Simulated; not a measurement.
# Single-point calculation, with input and output: NiSi (part 2 of 2)

The same run, continued: NiSi (slab, 28 atoms in the cell); DFT PBEsol, scalar-relativistic, plane waves, PAW, no spin polarisation; cutoff 420 eV, 7×6×1 k-mesh, Gaussian smearing of 0.1 eV. The structure derives from an entry of the Crystallography Open Database. It belongs to a series of runs on one base structure; here: (0 1 0) slab cut from the bulk.

Output, continued:
```
  k-point 1: bands = ["-99.1899", "-99.1847", "-99.1701", "-99.1700", "-99.1648", "-99.1648", "-99.1166", "-99.1166", "-99.1114", "-99.1114", "-98.3495", "-98.3495", "-98.3442", "-98.3442", "-59.7934", "-59.7859", "-59.7711", "-59.7677", "-59.7634", "-59.7584", "-59.7392", "-59.7236", "-59.7205", "-59.7189", "-59.7155", "-59.7054", "-59.7031", "-59.7024", "-59.7004", "-59.6961", "-59.6941", "-59.6871", "-59.6791", "-59.6790", "-59.6668", "-59.6667", "-59.6646", "-59.6646", "-59.6632", "-59.6631",
      "-59.6542", "-59.6542", "-59.6196", "-59.6196", "-59.1208", "-59.1208", "-59.1006", "-59.1006", "-58.8714", "-58.8714", "-58.8324", "-58.8324", "-58.7575", "-58.7575", "-58.7523", "-58.7523", "-8.3322", "-7.5698", "-6.4454", "-5.5770", "-5.0485", "-4.9076", "-4.0110", "-3.5696", "-3.3444", "-3.1766", "-3.0750", "-2.9221", "-2.6455", "-2.4780", "-2.0728", "-1.7687", "-1.2751", "-1.2284", "-1.1047", "-1.0620", "-0.6296", "-0.4845", "-0.4507", "-0.1635",
      "-0.1538", "-0.1423", "0.0290", "0.1939", "0.2180", "0.2753", "0.2872", "0.3941", "0.5443", "0.5731", "0.6745", "0.7345", "0.8684", "0.8767", "0.9751", "0.9864", "1.0619", "1.0827", "1.1315", "1.1501", "1.2521", "1.3321", "1.3437", "1.4066", "1.4337", "1.4471", "1.5179", "1.5257", "1.5564", "1.6775", "1.6970", "1.7773", "1.7808", "1.7847", "1.8262", "1.8306", "1.8567", "2.0482", "2.1564", "2.1647",
      "2.2484", "2.2515", "2.2676", "2.2836", "2.2913", "2.3111", "2.3166", "2.3857", "2.4125", "2.4379", "2.4755", "2.4788", "2.6101", "2.6288", "2.7356", "2.7711", "2.8083", "2.8815", "2.9782", "3.0357", "3.0602", "3.1258", "3.1894", "3.2024", "3.2911", "3.3533", "3.3792", "3.5613", "3.5950", "3.6478", "3.7493", "3.7951", "3.8720", "3.9950", "4.2063", "4.3049", "4.3936", "4.7995", "4.8389", "5.4594",
      "5.5260", "5.6065", "6.1032", "6.1906", "6.3713", "6.4814", "6.5660", "6.5681", "6.9007", "7.0719", "7.2360", "7.4176", "7.6919", "7.8354", "7.9307", "8.2854", "8.4136", "8.5107", "8.6416", "8.7406", "8.8740", "8.9365", "9.1529", "9.2637", "9.3516"]
  k-point 2: bands = ["-99.1899", "-99.1847", "-99.1701", "-99.1700", "-99.1648", "-99.1648", "-99.1166", "-99.1166", "-99.1114", "-99.1114", "-98.3495", "-98.3495", "-98.3442", "-98.3442", "-59.7931", "-59.7863", "-59.7713", "-59.7665", "-59.7632", "-59.7596", "-59.7392", "-59.7245", "-59.7190", "-59.7188", "-59.7161", "-59.7061", "-59.7039", "-59.7008", "-59.6988", "-59.6974", "-59.6952", "-59.6871", "-59.6787", "-59.6786", "-59.6666", "-59.6665", "-59.6652", "-59.6651", "-59.6630", "-59.6630",
      "-59.6542", "-59.6542", "-59.6196", "-59.6196", "-59.1208", "-59.1208", "-59.1006", "-59.1006", "-58.8714", "-58.8714", "-58.8324", "-58.8324", "-58.7575", "-58.7575", "-58.7523", "-58.7523", "-7.9473", "-7.1942", "-6.5007", "-6.0862", "-5.7894", "-4.7729", "-4.7256", "-3.5620", "-3.3098", "-3.0437", "-2.8771", "-2.6934", "-2.5787", "-2.5645", "-2.1803", "-1.6568", "-1.3890", "-1.3257", "-1.0028", "-0.8267", "-0.6237", "-0.5507", "-0.3620", "-0.3563",
      "0.0473", "0.0796", "0.1460", "0.2130", "0.2257", "0.3403", "0.3679", "0.4298", "0.5461", "0.6615", "0.6938", "0.7558", "0.7633", "0.8056", "1.0093", "1.0455", "1.1081", "1.1373", "1.1609", "1.1682", "1.2171", "1.3034", "1.3233", "1.3343", "1.4023", "1.4252", "1.4387", "1.4634", "1.5435", "1.5890", "1.5946", "1.6933", "1.7408", "1.7721", "1.8228", "1.8650", "1.9524", "2.0594", "2.0939", "2.1282",
      "2.1442", "2.1714", "2.2623", "2.3208", "2.3314", "2.3557", "2.3677", "2.4075", "2.4209", "2.4526", "2.4874", "2.5522", "2.6485", "2.6541", "2.6828", "2.7744", "2.8679", "2.8890", "2.9414", "3.0083", "3.0195", "3.0266", "3.0577", "3.1067", "3.2952", "3.3515", "3.3838", "3.4883", "3.5636", "3.6874", "3.9759", "3.9946", "4.0417", "4.1347", "4.1897", "4.3808", "4.5022", "4.8623", "4.9148", "5.2991",
      "5.4731", "5.7203", "6.0262", "6.2359", "6.4292", "6.5518", "6.5574", "6.6582", "7.0194", "7.1139", "7.2038", "7.4390", "7.8145", "8.1634", "8.4089", "8.5046", "8.5487", "8.8453", "9.1112", "9.1135", "9.1566", "9.3107", "9.5196", "9.5984", "9.7966"]
  k-point 15: bands = ["-99.1879", "-99.1867", "-99.1681", "-99.1680", "-99.1669", "-99.1668", "-99.1146", "-99.1146", "-99.1134", "-99.1134", "-98.3474", "-98.3474", "-98.3463", "-98.3463", "-59.7901", "-59.7887", "-59.7680", "-59.7662", "-59.7632", "-59.7620", "-59.7208", "-59.7201", "-59.7196", "-59.7094", "-59.7027", "-59.7020", "-59.7018", "-59.7009", "-59.6966", "-59.6950", "-59.6901", "-59.6896", "-59.6854", "-59.6852", "-59.6846", "-59.6845", "-59.6636", "-59.6635", "-59.6627", "-59.6627",
      "-59.6447", "-59.6447", "-59.6365", "-59.6365", "-59.1125", "-59.1125", "-59.1081", "-59.1081", "-58.8567", "-58.8567", "-58.8480", "-58.8480", "-58.7554", "-58.7554", "-58.7543", "-58.7543", "-6.5980", "-6.5867", "-5.9106", "-5.8894", "-5.1279", "-5.1200", "-4.9218", "-4.8986", "-4.4607", "-4.4502", "-3.8643", "-3.7239", "-3.6741", "-3.5793", "-1.8184", "-1.7101", "-1.5830", "-1.4993", "-0.6537", "-0.6005", "-0.4665", "-0.4189", "-0.3538", "-0.3372",
      "-0.0466", "-0.0405", "0.3104", "0.3203", "0.5142", "0.5391", "0.5942", "0.6015", "0.6990", "0.7162", "0.7298", "0.7414", "0.9888", "1.0274", "1.0375", "1.0489", "1.0800", "1.1360", "1.1656", "1.1965", "1.3099", "1.3307", "1.4050", "1.4469", "1.4953", "1.5332", "1.5583", "1.6057", "1.6481", "1.6547", "1.7382", "1.7560", "1.7689", "1.8158", "1.8397", "1.8676", "1.9294", "1.9497", "1.9959", "2.0070",
      "2.1543", "2.1596", "2.1863", "2.2505", "2.2701", "2.2702", "2.3059", "2.3066", "2.3904", "2.4079", "2.4247", "2.4520", "2.6957", "2.7306", "2.7393", "2.7704", "2.7851", "2.8126", "2.8662", "2.8680", "2.9986", "3.0906", "3.0907", "3.1186", "3.3326", "3.4355", "3.5455", "3.6025", "3.8527", "3.8701", "4.3705", "4.5669", "5.0429", "5.1354", "5.2666", "5.3011", "5.3836", "5.4820", "6.0175", "6.1074",
      "6.1806", "6.2680", "6.3379", "6.3880", "6.4926", "6.6902", "6.8991", "7.0408", "7.0798", "7.3085", "7.6851", "7.7269", "7.8172", "7.8214", "8.0608", "8.1719", "8.2988", "8.5077", "8.6859", "8.6864", "8.8031", "8.8556", "9.3142", "9.3587", "9.4983"]
```

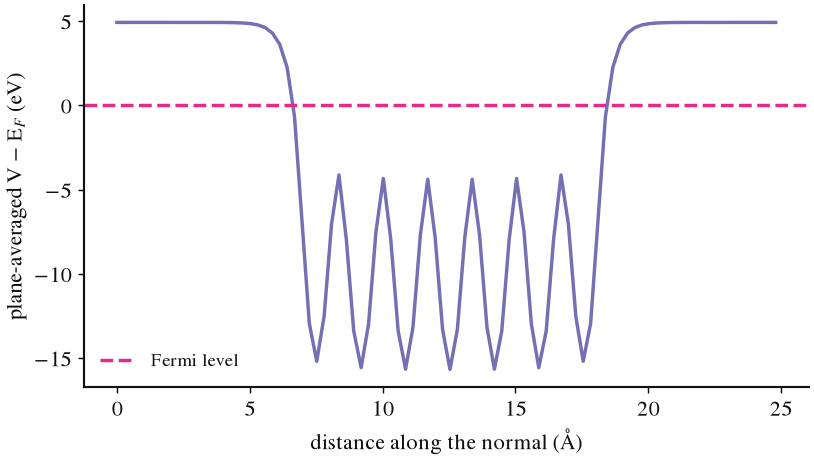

**Figure 1.** Plane average of the electrostatic potential energy of an electron across the cell, from the Fermi level. The vacuum level lies 4.92 eV above the Fermi level.

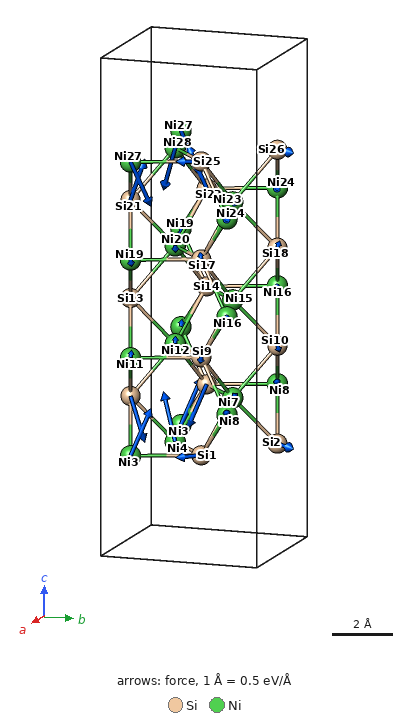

**Figure 2.** Forces on the atoms as blue arrows (ball-and-stick view of the cell of the calculation, with the vacuum cut short, seen slightly off an axis; atoms are numbered from 1 in the order of the input); the smallest are left out. The largest act on Ni3, Ni4, Ni27, Ni28 (0.88 eV/Å); Si5, Si6, Si21, Si22 (0.83 eV/Å); Si1, Si2, Si25, Si26 (0.45 eV/Å). The geometry is not a stationary point of this energy.

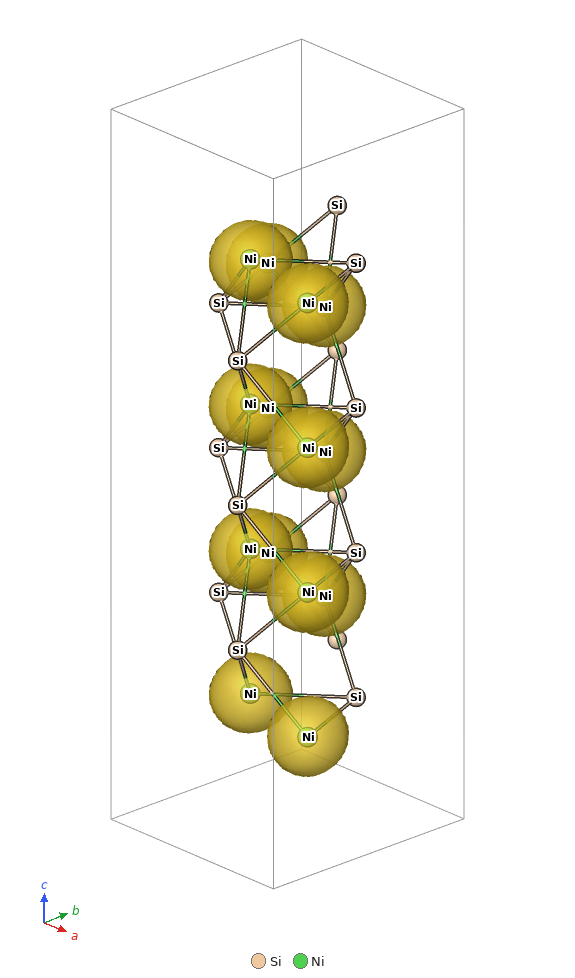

**Figure 3.** Isosurface of the valence charge density (pseudo) at 0.8 e/Å³ (yellow), seen at an oblique angle. Sticks mark near contacts. At this value the density breaks into separate islands; it holds about 70 % of the electrons treated as valence (semicore included). It is pinched off along the Si–Ni (2.26 Å) and Si–Ni (2.37 Å) contacts. On the grid the lowest density along these lines, outside the cores, is 0.48 e/Å³ (Si–Ni, 2.26 Å) and 0.43 e/Å³ (Si–Ni, 2.37 Å). In a PAW calculation such maps are meaningful between the atoms, not at the nuclei.

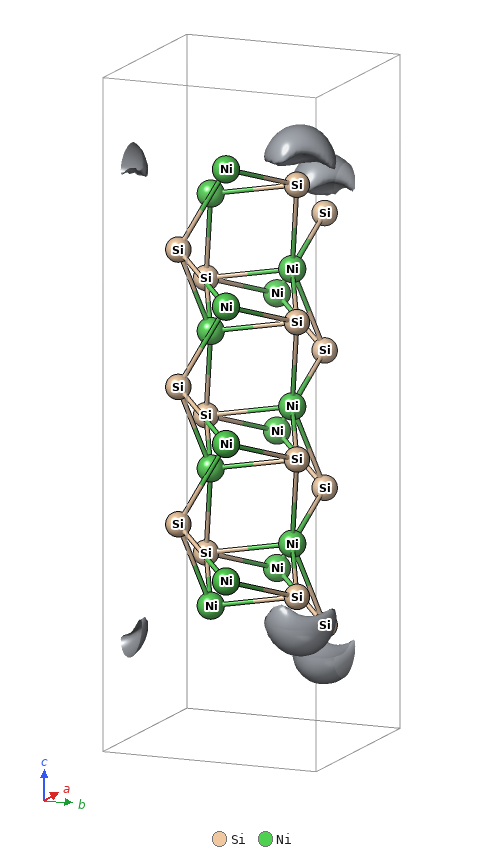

**Figure 4.** Isosurface of the ELF at 0.8 (grey), seen at an oblique angle. Core shells and regions of very low density are left out. Sticks mark near contacts. Values along some short contacts: Si–Ni (2.26 Å): the ELF is about 0.50 at the midpoint. Si–Ni (2.37 Å): the ELF is about 0.50 at the midpoint.

This output came from the following input.

Input file:
```yaml
crystal:
  lattice:
    - [5.0878282939, 0.0, 0.0]
    - [0.0, 5.5278301779, 0.0]
    - [0.0, 0.0, 25.0733144842]
  atoms:
    - { symbol: Si, position: [0.8214276659, 0.5865554857, 0.2991227987] }
    - { symbol: Si, position: [0.3214276659, 0.9134445143, 0.2991227987] }
    - { symbol: Ni, position: [0.9906992723, 0.1873863645, 0.2991227987] }
    - { symbol: Ni, position: [0.4906992723, 0.3126136355, 0.2991227987] }
    - { symbol: Si, position: [0.6785723341, 0.0865554857, 0.3660818658] }
    - { symbol: Si, position: [0.1785723341, 0.4134445143, 0.3660818658] }
    - { symbol: Ni, position: [0.5093007277, 0.6873863645, 0.3660818658] }
    - { symbol: Ni, position: [0.0093007277, 0.8126136355, 0.3660818658] }
    - { symbol: Si, position: [0.8214276659, 0.5865554857, 0.4330409329] }
    - { symbol: Si, position: [0.3214276659, 0.9134445143, 0.4330409329] }
    - { symbol: Ni, position: [0.9906992723, 0.1873863645, 0.4330409329] }
    - { symbol: Ni, position: [0.4906992723, 0.3126136355, 0.4330409329] }
    - { symbol: Si, position: [0.6785723341, 0.0865554857, 0.5] }
    - { symbol: Si, position: [0.1785723341, 0.4134445143, 0.5] }
    - { symbol: Ni, position: [0.5093007277, 0.6873863645, 0.5] }
    - { symbol: Ni, position: [0.0093007277, 0.8126136355, 0.5] }
    - { symbol: Si, position: [0.8214276659, 0.5865554857, 0.5669590671] }
    - { symbol: Si, position: [0.3214276659, 0.9134445143, 0.5669590671] }
    - { symbol: Ni, position: [0.9906992723, 0.1873863645, 0.5669590671] }
    - { symbol: Ni, position: [0.4906992723, 0.3126136355, 0.5669590671] }
    - { symbol: Si, position: [0.6785723341, 0.0865554857, 0.6339181342] }
    - { symbol: Si, position: [0.1785723341, 0.4134445143, 0.6339181342] }
    - { symbol: Ni, position: [0.5093007277, 0.6873863645, 0.6339181342] }
    - { symbol: Ni, position: [0.0093007277, 0.8126136355, 0.6339181342] }
    - { symbol: Si, position: [0.8214276659, 0.5865554857, 0.7008772013] }
    - { symbol: Si, position: [0.3214276659, 0.9134445143, 0.7008772013] }
    - { symbol: Ni, position: [0.9906992723, 0.1873863645, 0.7008772013] }
    - { symbol: Ni, position: [0.4906992723, 0.3126136355, 0.7008772013] }
basis:
  ecutwfc: 420
kpoints:
  mp_grid: { grid: [7, 6, 1] }
hamiltonian:
  xc: pbesol
scf:
  occupations: { method: gaussian, width: 0.1 }
output:
  forces: true
  stress: true
  eigenvalues: true
  write_density: true
  write_potential: true
  elf: true
  volumetric_format: npy
efield:
  axis: 3
  dipole_correction: true
  ramp_width: 0.04
```

Launch command:
```bash
dft run input.yaml --threads 4 --pin off --max-ram 10240MiB --backend cpu --events-out ev --progress --plain --runs-dir out
```

Summary:

- outcome: converged
- electrons treated: 308
- free energy: −89979.1819 eV
- work function, top face: 4.92 eV
- work function, bottom face: 4.92 eV
- Fermi energy: 4.448 eV
- gap on the k-point mesh: none (metallic)
- work function (upper face): 4.92 eV
- largest force (length of the vector): 0.883 eV/Å
- hardware: 4 threads of Intel Xeon @ 2.50GHz (Skylake/Cascade Lake), 192 GiB of memory available, shared host
- wall time: 2.6 min (CPU time 9.7 min)
- peak memory: 3.4 GiB

Notes:

The program warns: the exchange-correlation potential is rough where the density is thin. The run has no spin polarisation, so a magnetic state may lie lower.
